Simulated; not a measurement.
Run report: TiO, single-point calculation (part 2 of 2)

The same run, continued: TiO (Pm-3m, 6 atoms in the cell); DFT r2SCAN, scalar-relativistic, plane waves, PAW, spin-polarised; cutoff 500 eV, 10×10×10 k-mesh, Gaussian smearing of 0.1 eV, collinear spins. The structure derives from a Materials Project entry. It belongs to a series of runs on one base structure; here: volume fm: 0.8 V/V0.

Geometry of the input (Å; fractional positions):
```
3.7937  0.0000  0.0000
0.0000  3.7937  0.0000
0.0000  0.0000  3.7937
Ti 0.5000  0.5000  0.0000
Ti 0.0000  0.5000  0.5000
Ti 0.5000  0.0000  0.5000
O  0.0000  0.5000  0.0000
O  0.5000  0.0000  0.0000
O  0.0000  0.0000  0.5000
```

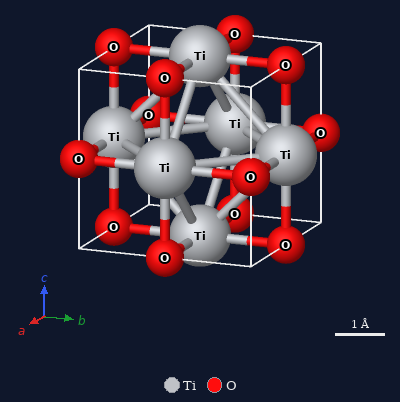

Figure 1. The structure as given in the input (ball-and-stick view of the cell of the calculation, seen slightly off an axis). An atom can appear more than once, as a periodic image.

### Log, continued
```
SCF iter   1: F=-9222.473806 eV  HF=-9225.415375 eV  |F-HF|=2.94e0  |Δ(HF+E_count)|=         —  Δρ=4.73e-2 (↑4.14e-2 ↓4.73e-2)  dr2=5.21e0  dr2_τ=9.01e-2  dr2_m=2.71e-1  M=0.637 μB ∫|m|=0.700 μB  β_m=0.30  ethr=3.10e-3  ⟨swp⟩=5.6  Hψ=36292  notcnv=0
preconditioner: auto → Kerker (q_TF=auto, 2.723 Å⁻¹)  [metal: Δε(μ)=0.004 eV  Ē_g=9.944 eV  σ=0.100 eV  W_gap=0.02  n_scr=18 (ndim 8)  ℏωp=27.5 eV  f_vac=0.000  D(μ)=3.69/eV (n_scr^D=32)]
spin=Collinear: Kerker preconditioning applied to the charge; magnetization (m = ρ↑ − ρ↓) channel mixes plain (no charge-response kernel on spin).
SCF iter   2: F=-9223.973704 eV  HF=-9225.287468 eV  |F-HF|=1.31e0  |Δ(HF+E_count)|=   1.28e-1  Δρ=3.30e-2 (↑3.07e-2 ↓3.30e-2)  dr2=2.85e0  dr2_τ=1.25e-2  dr2_m=1.66e-1  M=0.609 μB ∫|m|=0.662 μB  β_m=0.30  ethr=3.10e-3  ⟨swp⟩=2.0  Hψ=12934  notcnv=0  defer=414  κ⁻¹=1.0e0(r=1)
SCF iter   3: F=-9224.618179 eV  HF=-9225.062907 eV  |F-HF|=4.45e-1  |Δ(HF+E_count)|=   2.25e-1  Δρ=2.22e-2 (↑2.22e-2 ↓2.12e-2)  dr2=1.19e0  dr2_τ=6.77e-3  dr2_m=1.07e-1  M=0.570 μB ∫|m|=0.613 μB  β_m=0.30  ethr=3.10e-3  ⟨swp⟩=2.4  Hψ=13836  notcnv=0  defer=408  κ⁻¹=4.7e-2(r=2)
SCF iter   4: F=-9224.856428 eV  HF=-9224.766150 eV  |F-HF|=9.03e-2  |Δ(HF+E_count)|=   2.97e-1  Δρ=1.62e-2 (↑1.62e-2 ↓1.37e-2)  dr2=1.15e-1  dr2_τ=5.28e-3  dr2_m=6.79e-2  M=0.510 μB ∫|m|=0.545 μB  β_m=0.30  ethr=2.21e-3  ⟨swp⟩=2.3  Hψ=16700  notcnv=0  defer=401  κ⁻¹=2.6e-3(r=3)
SCF iter   5: F=-9224.872442 eV  HF=-9224.847410 eV  |F-HF|=2.50e-2  |Δ(HF+E_count)|=   8.13e-2  Δρ=1.08e-2 (↑1.08e-2 ↓9.76e-3)  dr2=3.67e-2  dr2_τ=1.50e-3  dr2_m=4.21e-2  M=0.488 μB ∫|m|=0.518 μB  β_m=0.30  ethr=2.13e-4  ⟨swp⟩=2.2  Hψ=14196  notcnv=0  defer=402  κ⁻¹=3.4e-4(r=4)
SCF iter   6: F=-9224.880647 eV  HF=-9224.869916 eV  |F-HF|=1.07e-2  |Δ(HF+E_count)|=   2.25e-2  Δρ=7.86e-3 (↑6.92e-3 ↓7.86e-3)  dr2=4.66e-3  dr2_τ=5.74e-4  dr2_m=2.60e-2  M=0.467 μB ∫|m|=0.493 μB  β_m=0.30  ethr=6.80e-5  ⟨swp⟩=2.0  Hψ=13949  notcnv=0  defer=402  κ⁻¹=2.6e-4(r=5)
SCF iter   7: F=-9224.883800 eV  HF=-9224.875479 eV  |F-HF|=8.32e-3  |Δ(HF+E_count)|=   5.56e-3  Δρ=6.10e-3 (↑5.80e-3 ↓6.10e-3)  dr2=1.88e-3  dr2_τ=3.59e-4  dr2_m=1.70e-2  M=0.448 μB ∫|m|=0.470 μB  β_m=0.30  ethr=8.63e-6  ⟨swp⟩=2.0  Hψ=12636  notcnv=0  defer=401  κ⁻¹=5.8e-5(r=6)
SCF iter   8: F=-9224.884945 eV  HF=-9224.881286 eV  |F-HF|=3.66e-3  |Δ(HF+E_count)|=   5.81e-3  Δρ=4.87e-3 (↑4.87e-3 ↓4.73e-3)  dr2=9.23e-4  dr2_τ=2.04e-4  dr2_m=1.13e-2  M=0.430 μB ∫|m|=0.449 μB  β_m=0.30  ethr=3.48e-6  ⟨swp⟩=2.0  Hψ=17206  notcnv=0  defer=402  κ⁻¹=2.2e-6(r=7)
SCF iter   9: F=-9224.886192 eV  HF=-9224.883691 eV  |F-HF|=2.50e-3  |Δ(HF+E_count)|=   2.41e-3  Δρ=4.01e-3 (↑3.95e-3 ↓4.01e-3)  dr2=8.98e-4  dr2_τ=1.59e-4  dr2_m=7.65e-3  M=0.413 μB ∫|m|=0.430 μB  β_m=1.20  ethr=1.71e-6  ⟨swp⟩=2.0  Hψ=16196  notcnv=0  defer=402
Mixer restart at iter 9: flushing history
spin-set hold released at iteration 9 (site moments contracting): the magnetisation degrees of freedom join the quasi-Newton model from the next iteration; the mixer history was flushed
SCF iter  10: F=-9224.888476 eV  HF=-9224.883725 eV  |F-HF|=4.75e-3  |Δ(HF+E_count)|=   3.33e-5  Δρ=7.32e-4 (↑7.32e-4 ↓7.10e-4)  dr2=3.05e-4  dr2_τ=3.68e-5  dr2_m=1.80e-4  M=0.374 μB ∫|m|=0.384 μB  β_m=1.20  ethr=1.66e-6  ⟨swp⟩=2.1  Hψ=16304  notcnv=0  defer=405  κ⁻¹=1.0e0(r=1)
SCF iter  11: F=-9224.889583 eV  HF=-9224.886470 eV  |F-HF|=3.11e-3  |Δ(HF+E_count)|=   2.75e-3  Δρ=6.73e-4 (↑6.73e-4 ↓6.31e-4)  dr2=9.01e-5  dr2_τ=1.29e-5  dr2_m=1.90e-4  M=0.339 μB ∫|m|=0.347 μB  β_m=1.20  ethr=5.65e-7  ⟨swp⟩=2.0  Hψ=16168  notcnv=0  defer=404  κ⁻¹=1.9e-2(r=2)
SCF iter  12: F=-9224.890559 eV  HF=-9224.888703 eV  |F-HF|=1.86e-3  |Δ(HF+E_count)|=   2.23e-3  Δρ=3.99e-4 (↑3.99e-4 ↓3.75e-4)  dr2=2.14e-5  dr2_τ=4.81e-6  dr2_m=6.90e-5  M=0.290 μB ∫|m|=0.295 μB  β_m=1.20  ethr=1.67e-7  ⟨swp⟩=2.4  Hψ=15730  notcnv=0  defer=400  κ⁻¹=8.8e-4(r=3)
SCF iter  13: F=-9224.891283 eV  HF=-9224.890688 eV  |F-HF|=5.95e-4  |Δ(HF+E_count)|=   1.98e-3  Δρ=2.86e-4 (↑2.86e-4 ↓2.68e-4)  dr2=5.28e-6  dr2_τ=2.56e-6  dr2_m=3.69e-5  M=0.227 μB ∫|m|=0.231 μB  β_m=1.20  ethr=3.96e-8  ⟨swp⟩=3.0  Hψ=18034  notcnv=0  defer=394  κ⁻¹=3.2e-4(r=4)
SCF iter  14: F=-9224.891782 eV  HF=-9224.891585 eV  |F-HF|=1.97e-4  |Δ(HF+E_count)|=   8.97e-4  Δρ=1.77e-4 (↑1.77e-4 ↓1.55e-4)  dr2=5.59e-6  dr2_τ=9.67e-7  dr2_m=1.24e-5  M=0.141 μB ∫|m|=0.143 μB  β_m=1.20  ethr=9.79e-9  ⟨swp⟩=3.2  Hψ=18711  notcnv=0  defer=395  κ⁻¹=1.6e-4(r=5)
SCF iter  15: F=-9224.891797 eV  HF=-9224.891619 eV  |F-HF|=1.78e-4  |Δ(HF+E_count)|=   3.44e-5  Δρ=1.64e-4 (↑1.64e-4 ↓1.51e-4)  dr2=2.91e-6  dr2_τ=8.87e-7  dr2_m=1.15e-5  M=0.139 μB ∫|m|=0.141 μB  β_m=1.20  ethr=9.79e-9  ⟨swp⟩=2.1  Hψ=9864  notcnv=0  defer=393  κ⁻¹=2.3e-5(r=6)
SCF iter  16: F=-9224.891963 eV  HF=-9224.891839 eV  |F-HF|=1.24e-4  |Δ(HF+E_count)|=   2.20e-4  Δρ=1.21e-4 (↑1.21e-4 ↓9.91e-5)  dr2=2.50e-6  dr2_τ=4.19e-7  dr2_m=5.49e-6  M=0.081 μB ∫|m|=0.082 μB  β_m=1.20  ethr=5.38e-9  ⟨swp⟩=3.0  Hψ=18227  notcnv=0  defer=393  κ⁻¹=8.4e-6(r=7)
SCF iter  17: F=-9224.892061 eV  HF=-9224.892038 eV  |F-HF|=2.31e-5  |Δ(HF+E_count)|=   1.99e-4  Δρ=4.80e-5 (↑3.64e-5 ↓4.80e-5)  dr2=8.55e-7  dr2_τ=5.89e-8  dr2_m=5.74e-7  M=0.024 μB ∫|m|=0.024 μB  β_m=1.20  ethr=4.63e-9  ⟨swp⟩=3.0  Hψ=18302  notcnv=0  defer=393  κ⁻¹=8.3e-6(r=8)
SCF iter  18: F=-9224.892070 eV  HF=-9224.892064 eV  |F-HF|=6.08e-6  |Δ(HF+E_count)|=   2.60e-5  Δρ=2.27e-5 (↑2.27e-5 ↓1.63e-5)  dr2=4.04e-7  dr2_τ=1.09e-8  dr2_m=1.02e-7  M=0.013 μB ∫|m|=0.013 μB  β_m=1.20  ethr=1.58e-9  ⟨swp⟩=3.0  Hψ=16962  notcnv=0  defer=393  κ⁻¹=2.0e-4(r=8)
SCF iter  19: F=-9224.892070 eV  HF=-9224.892069 eV  |F-HF|=1.70e-6  |Δ(HF+E_count)|=   4.75e-6  Δρ=1.53e-5 (↑1.36e-5 ↓1.53e-5)  dr2=1.32e-7  dr2_τ=6.32e-9  dr2_m=7.81e-8  M=0.015 μB ∫|m|=0.015 μB  β_m=1.20  ethr=7.49e-10  ⟨swp⟩=2.4  Hψ=15264  notcnv=0  defer=393  κ⁻¹=9.7e-5(r=8)
SCF iter  20: F=-9224.892073 eV  HF=-9224.892072 eV  |F-HF|=4.80e-7  |Δ(HF+E_count)|=   3.70e-6  Δρ=8.39e-6 (↑7.27e-6 ↓8.39e-6)  dr2=4.39e-8  dr2_τ=1.82e-9  dr2_m=2.23e-8  M=0.005 μB ∫|m|=0.005 μB  β_m=1.20  ethr=1.85e-10  ⟨swp⟩=15.1  Hψ=64930  notcnv=0  κ⁻¹=1.1e-4(r=8)
SCF iter  21: F=-9224.892073 eV  HF=-9224.892073 eV  |F-HF|=4.47e-7  |Δ(HF+E_count)|=   3.86e-7  Δρ=3.41e-6 (↑2.91e-6 ↓3.41e-6)  dr2=8.25e-9  dr2_τ=2.78e-10  dr2_m=2.74e-9  M=-0.002 μB ∫|m|=0.002 μB  β_m=1.20  ethr=8.13e-11  ⟨swp⟩=9.8  Hψ=56935  notcnv=0  κ⁻¹=5.0e-5(r=8)
iter 22 did not close the SCF: its close was put off for a magnetic moment that had not settled (scf_convergence_deferred on its scf_iter line)
SCF iter  22: F=-9224.892073 eV  HF=-9224.892073 eV  |F-HF|=1.00e-7  |Δ(HF+E_count)|=   4.37e-7  Δρ=1.81e-6 (↑1.60e-6 ↓1.81e-6)  dr2=3.24e-9  dr2_τ=7.59e-11  dr2_m=5.91e-10  M=-0.001 μB ∫|m|=0.001 μB  β_m=1.20  ethr=1.53e-11  ⟨swp⟩=8.0  Hψ=45510  notcnv=0  κ⁻¹=7.9e-5(r=8)
iter 23 did not close the SCF: its close was put off for a magnetic moment that had not settled (scf_convergence_deferred on its scf_iter line)
SCF iter  23: F=-9224.892073 eV  HF=-9224.892073 eV  |F-HF|=2.22e-8  |Δ(HF+E_count)|=   8.52e-8  Δρ=1.41e-6 (↑1.41e-6 ↓9.50e-7)  dr2=6.04e-10  dr2_τ=3.87e-11  dr2_m=5.73e-10  M=0.001 μB ∫|m|=0.001 μB  β_m=1.20  ethr=6.00e-12  ⟨swp⟩=5.5  Hψ=50024  notcnv=0  κ⁻¹=2.1e-5(r=8)
iter 24 did not close the SCF: its close was put off for a magnetic moment that had not settled (scf_convergence_deferred on its scf_iter line)
SCF iter  24: F=-9224.892073 eV  HF=-9224.892073 eV  |F-HF|=5.17e-9  |Δ(HF+E_count)|=   2.96e-8  Δρ=5.24e-7 (↑5.24e-7 ↓4.80e-7)  dr2=2.06e-10  dr2_τ=6.31e-12  dr2_m=8.13e-11  M=0.001 μB ∫|m|=0.001 μB  β_m=1.20  ethr=1.12e-12  ⟨swp⟩=4.5  Hψ=45302  notcnv=0  κ⁻¹=1.3e-5(r=8)
SCF iter  25: F=-9224.892073 eV  HF=-9224.892073 eV  |F-HF|=1.29e-9  |Δ(HF+E_count)|=   8.59e-9  Δρ=3.10e-7 (↑2.57e-7 ↓3.10e-7)  dr2=1.02e-10  dr2_τ=2.14e-12  dr2_m=1.72e-11  M=0.000 μB ∫|m|=0.000 μB  ethr=1.00e-12  ⟨swp⟩=4.4  Hψ=44563  notcnv=0
WARN: the starting moments were not kept: the SCF closed with an absolute magnetisation of 2.9e-4 μB, where they sum to 1 μB in size (1 site). That is at most 0.1 of that sum. Measured as dr2_m measures the in/out step, that magnetisation stands 1.3e-8 eV from none, at or under the dr2_threshold of 1.0e-7 eV: it is no larger than a step whose dr2_m would equal this threshold. The system may hold no moment; this SCF shows only that its start led to no more than that. To try another start: raise the starting moments (crystal.atoms[].spin, magnetization.per_species, magnetization.initial_magnetization, or on a non-collinear deck that types none of these the spinor_matrix: blocks that start its atoms; where the total moment is fixed, keep their sum and leave initial_magnetization as it is; typed ones take the place of any that the run laid by itself, positive ones on a crystal's lanthanoids without a Hubbard term where scf.initial_density.shell_occupations: [] is typed) or, if the notice of its spin-set hold's release reads "site moments contracting" or "site moments show no strong build", lengthen the hold (scf.mixing.spin_hold: { on: { confirm: 4 } }). Each may lead to a state that holds a moment. A second SCF, from the converged charge density, with the starting moments and any scf.initial_density.shell_occupations laid on it anew, would have followed, and was not run: the deck does not ask for one (magnetization.retry_lost_moments is false, the default). To let it run, set magnetization.retry_lost_moments: true and run the deck again, where that key's refused combinations let it; where memory then withholds it, that run's warning says so.
SCF 1 converged in 25 iterations: F = -9224.892073 eV  dr2 = 1.02e-10
  greatest PAW one-centre occupation: 1.004 electrons in one spin orbital (limit 2), on the Ti atom at site 1 (counted from 0), in its partial waves of l = 1
this state was not tested for a lower state beside it, because the mixer in use, unlike msr1, does not test its closes by its own steps (another_mixer; see scf.mixing.algorithm and scf.lower_state_search)
SCF converged after 25 iterations
Magnetization: 0.0003 μB (27.0001 up, 26.9999 down)
Absolute magnetization: 0.0003 μB (∫|ρ↑−ρ↓|, with the PAW one-centre terms)
Spin contamination: 0.0000 ħ² per cell (⟨S²⟩ above its minimum at these occupations)
Per-site moments (μB) at R_I (Å): [(4.697064849805503e-5, 0.782456092914375), (5.56225767371076e-5, 0.782456092914375), (5.5622576736856756e-5, 0.782456092914375), (1.039130737464736e-6, 0.782456092914375), (1.0391307374238465e-6, 0.782456092914375), (2.876986193627439e-7, 0.782456092914375)]
Free energy (F): -9224.892073 eV
Harris-Foulkes:  -9224.892073 eV  (|F-HF|=1.29e-9)
Internal energy: -9224.873107 eV  (E = F + TS)
E sigma→0 (E₀):  -9224.882590 eV
Entropy (-TS):   -0.018967 eV (-3.161 meV/atom)
Fermi energy:    17.013325 eV
--- Per-component energies (eV) ---
  E_band       = -308.363853
  E_kinetic    = 1393.157390
  E_local      = -2872.847638  (includes V_loc(G=0)·N_el)
  E_nonlocal   = 164.279811
  E_hartree    = 1176.216340
  E_xc         = -511.781524
  E_vxc        = -733.565179  (∫ρ·V_xc dr)
  E_paw        = -3656.570850  (= ΣΔE_a)
  E_vpaw       = -659.859107  (= ΣTr[D̂ρ^β])
  E_aug_tail   = 0.003661  (compensation charges beyond the density's cutoff)
  E_vtau       = 48.034501  (kinetic-family band-sum trace: ∫τ·v_τ [+ j·A + Jᵃ·Aᵃ] dr)
  E_ewald      = -4916.474103
  E_core_change = -0.856194  (= ΣΔE_core)
  E_smearing   = -0.018967  (= −TS)
  E_closure    = -0.000000  (closes the sum)
  Σ components = -9224.892073   (vs F -9224.892073, Δ=0.00e0)
--- Forces (eV/Å), atoms counted from 1 ---
  atom   1  Ti     0.00000000     0.00000000     0.00000000
  atom   2  Ti     0.00000000     0.00000000     0.00000000
  atom   3  Ti     0.00000000     0.00000000     0.00000000
  atom   4  O      0.00000000     0.00000000     0.00000000
  atom   5  O      0.00000000    -0.00000000     0.00000000
  atom   6  O     -0.00000000    -0.00000000     0.00000000
  max |Σ_I F_I| component: 4.89e-29 eV/Å
--- Stress (GPa, compression-positive) ---
       68.227714       0.000000       0.000000
        0.000000      68.227714       0.000000
        0.000000       0.000000      68.227708
  P = ⅓ Tr σ = 68.2277 GPa (682.277 kbar)
--- Band table (eV; the first three rows and the last of 252) ---
  k-point 0 ↑: bands = ["-42.2679", "-41.9134", "-41.9134", "-17.9867", "-17.9867", "-17.9867", "-17.5034", "-17.5034", "-17.5034", "-16.8058", "-16.8058", "-16.8058", "-5.7035", "-4.7549", "-4.7549", "10.5434", "10.5434", "10.5434", "12.0431", "12.3061", "12.3061", "12.3061", "13.1378", "13.1378", "13.1378", "14.8833", "14.8833", "14.8833", "18.8185", "18.8185", "18.8185", "19.9934", "19.9934", "20.4714"]
  k-point 1 ↑: bands = ["-42.2602", "-41.9211", "-41.9132", "-17.9798", "-17.9728", "-17.9728", "-17.5205", "-17.5083", "-17.5083", "-16.8363", "-16.8157", "-16.8157", "-5.6275", "-4.7414", "-4.6705", "10.3996", "10.5180", "10.5180", "11.9895", "12.1356", "12.2186", "12.2186", "12.9426", "13.0449", "13.0449", "14.9238", "15.1188", "15.1188", "18.7472", "18.9549", "18.9549", "20.0177", "20.0559", "20.6316"]
  k-point 2 ↑: bands = ["-42.2380", "-41.9432", "-41.9124", "-17.9596", "-17.9335", "-17.9335", "-17.5647", "-17.5235", "-17.5235", "-16.9173", "-16.8419", "-16.8419", "-5.4351", "-4.6945", "-4.4439", "9.9844", "10.4465", "10.4465", "11.2309", "12.0458", "12.0458", "12.2436", "12.7009", "12.8314", "12.8314", "15.0365", "15.6959", "15.6959", "18.5545", "19.2881", "19.2881", "19.9758", "20.0804", "20.8723"]
  k-point 125 ↓: bands = ["-42.0248", "-42.0248", "-42.0248", "-18.4321", "-18.4321", "-18.4321", "-17.9867", "-17.0379", "-17.0379", "-17.0379", "-16.6846", "-16.6846", "-3.1547", "-3.1547", "-3.1547", "7.2519", "8.3797", "8.3797", "8.3797", "8.9311", "8.9311", "8.9311", "13.0821", "13.0821", "16.0706", "16.0706", "16.0706", "18.1208", "20.5966", "20.5966", "20.5966", "20.9118", "20.9118", "20.9492"]
--- Löwdin populations: 6 sites ---
  site symbol       q [e]    m [muB]
     0     Ti     11.2997     0.0001
     1     Ti     11.2997     0.0001
     2     Ti     11.2997     0.0001
     3      O      6.6228    -0.0000
     4      O      6.6228    -0.0000
     5      O      6.6228    -0.0000
  spilling = 0.004303 (of n_electrons = 54.000000)
```

### File populations.tsv
```
# site	symbol	l	j	q_up	q_dn
# orbitals = lowdin
# n_electrons = 54.000000
# spilling = 0.004303
0	Ti	0_3S	-	0.938016	0.938016
0	Ti	0_4S	-	0.283064	0.283059
0	Ti	1_3P	-	2.990927	2.990927
0	Ti	2_3D	-	1.437898	1.437816
1	Ti	0_3S	-	0.938016	0.938016
1	Ti	0_4S	-	0.283064	0.283059
1	Ti	1_3P	-	2.990927	2.990927
1	Ti	2_3D	-	1.437906	1.437809
2	Ti	0_3S	-	0.938016	0.938016
2	Ti	0_4S	-	0.283064	0.283059
2	Ti	1_3P	-	2.990927	2.990927
2	Ti	2_3D	-	1.437906	1.437809
3	O	0_2S	-	0.844146	0.844146
3	O	1_2P	-	2.467266	2.467267
4	O	0_2S	-	0.844146	0.844146
4	O	1_2P	-	2.467266	2.467267
5	O	0_2S	-	0.844146	0.844146
5	O	1_2P	-	2.467266	2.467267
```

### Key numbers

```json
{"quantity": "outcome", "value": "converged"}
{"quantity": "space group (tolerance 0.01 Å)", "value": "Pm-3m (221)"}
{"quantity": "electrons treated", "value": "54"}
{"quantity": "free energy", "value": "−9224.8921 eV"}
{"quantity": "Fermi energy", "value": "17.013 eV"}
{"quantity": "gap on the k-point mesh", "value": "none (metallic)"}
{"quantity": "net moment of the cell", "value": "0.00 μB"}
{"quantity": "integrated absolute moment", "value": "0.00 μB"}
{"quantity": "pressure", "value": "68.23 GPa"}
{"quantity": "largest force (length of the vector)", "value": "under 0.001 eV/Å"}
{"quantity": "hardware", "value": "1 thread of Intel Xeon @ 2.50GHz (Skylake/Cascade Lake), 189 GiB of memory available, shared host"}
{"quantity": "wall time", "value": "5.3 min"}
{"quantity": "peak memory", "value": "0.79 GiB"}
```

The electronic state found may not be the lowest one. The program warns: starting moments were lost or changed; no lower state was ruled out. The cell is under a pressure of 68 GPa at this level, so it is not at its volume of zero pressure.
